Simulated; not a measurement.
System: PbS, space group Fm-3m (No. 225).

The given structure:
```yaml
crystal:
  lattice:
    - [0.00000, 2.96500, 2.96500]
    - [2.96500, 0.00000, 2.96500]
    - [2.96500, 2.96500, 0.00000]
  atoms:
    - { symbol: Pb, position: [0.00000, 0.00000, 0.00000] }
    - { symbol: S, position: [0.50000, 0.50000, 0.50000] }
```

Computed with an electronic-structure code: biaxial strain in the xy plane and strain along z of a crystal, fractional coordinates fixed, by plane-wave density functional theory with PAW datasets, free energies less that of the undisturbed cell. Level: r2SCAN, no spin polarisation.

- wave cutoff: 500 eV
- k mesh: 8×8×8
- occupations: Gaussian
- smearing width: 0.05 eV
- k shift: (0, 0, 0) (mesh steps)
- start: as given

What does the calculation give for the map of the energy change over strain zz and strain xx = yy? The grid: strain zz −0.03, −0.015, 0, 0.015, 0.03 ; strain xx = yy −0.03, −0.015, 0, 0.015, 0.03.

At the origin a neighbouring grid point lies 0.71 meV/atom lower, so the given structure isn't at the minimum of this landscape. The energy change is least, −0.71 meV/atom, at strain zz of 0 and strain xx = yy of 0.015, and largest, 65.43 meV/atom, at strain zz of −0.03 and strain xx = yy of −0.03. Near the origin the softest direction lies along strain zz, turned by about 10° so that strain xx = yy takes the opposite sign; the curvature across the valley is 2.4 times that along it.

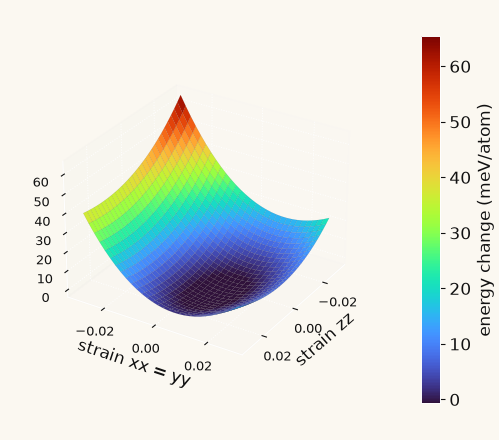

Note: reference crystal is not relaxed.

Run times: 23 of the runs behind this (r2SCAN single point; inputs of 2 atoms) took 3.8 to 8 s of wall time each (median 7.3 s), on one thread of Arm Neoverse V1. Launch command: `dft run input.yaml --threads 1 --pin off --max-ram 2560MiB --backend cpu --events-out ev --progress --plain --runs-dir out`. The hosts were shared, and the program was a development build.
